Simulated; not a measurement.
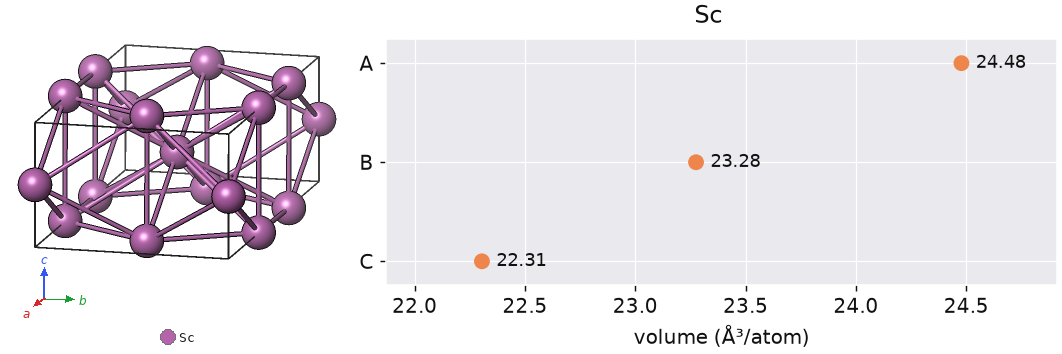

The picture above shows the volume by functional for Sc, space group C2/m (No. 12). The labels are replaced by letters. In alphabetical order the cases are: LDA; PBE; PBE+D3(BJ). The conventional cell is drawn beside the plot.

Cell as given: a = 5.064 Å, b = 5.064 Å, c = 3.201 Å, α = 90.05°, β = 90.05°, γ = 59.17°; 3 atoms.

Method: volume and cell lengths of one structure relaxed by several density functionals; plane waves with PAW datasets, Γ-centred k mesh. All runs: no spin polarisation.

- occupations: Gaussian
- smearing width: 0.1 eV

The space group named is that of the starting cell.

Which letter stands for which functional?

Answer. A: PBE (24.5 Å³/atom); B: PBE+D3(BJ) (23.3 Å³/atom); C: LDA (22.3 Å³/atom).

Run times: 3 of the runs behind this (inputs of 3 atoms) took 80 s to 1.8 min of wall time each, on one thread of Intel Xeon 6975P-C (Granite Rapids). The hosts were shared, and the program was a development build.
